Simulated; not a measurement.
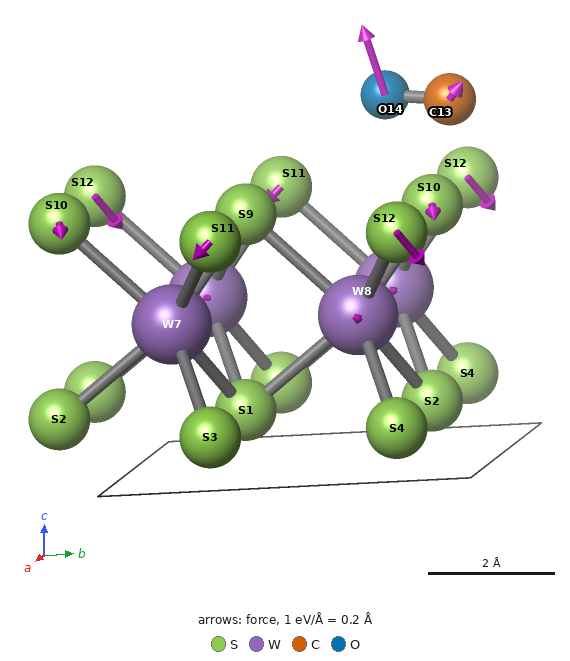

Starting geometry of a slab of composition W4CS8O (cut from the R3m phase) with the computed forces as purple arrows. The picture is a ball-and-stick view of the cell of the calculation, outlined in the plane, without the vacuum, seen slightly off an axis.

Case: 1 CO a cell, flat, over a bridge S-S site. The slab is the (0 0 1) face of WS2 with CO on it. 4 atoms are held fixed.

All numbers below come from DFT PBE+D3(BJ), scalar-relativistic, plane waves, PAW. Settings: plane-wave cutoff 420 eV; k-point mesh 3 × 3 × 1; occupations gaussian; smearing width 0.05 eV; no spin polarisation; dipole correction; atoms relaxed in a fixed cell; force threshold 0.04 eV/Å; at most 100 steps.

Q: Is this structure relaxed? If not, where do the atoms go?

A: It isn't relaxed: the largest force vector, on the O atom, is 6.01 eV/Å. The final displacements follow the starting forces only in part (cosine between the two patterns 0.66). After 12 accepted moves (14 points after the start) the energy has fallen by 3.459 eV per cell of the calculation. The largest force component goes from 5.7 to 0.0032 eV/Å. The line search rejected the trial steps at points 10, 12 of the run, counted from 0. The forces were under the threshold at step 11, but the run went on from there. The largest move is that of the O atom, 1.84 Å at 9° to the normal (+c side). Largest moves by element: O 1.84 Å, C 1.56 Å. S and W stay in place. The cell stays as it was. Near-neighbour distances that change, for instance: O–S 2.238 → 3.814 Å, O–S 2.223 → 3.674 Å, C–S 2.164 → 3.437 Å, C–O 1.150 → 1.136 Å. Cost: 2 min on 4 threads of Arm Neoverse V2, with other jobs on the host, peak memory 1.4 GiB.

Limits of the set-up: the periodic images lie only 6.3 Å apart, so the values are limited by the cell's size.
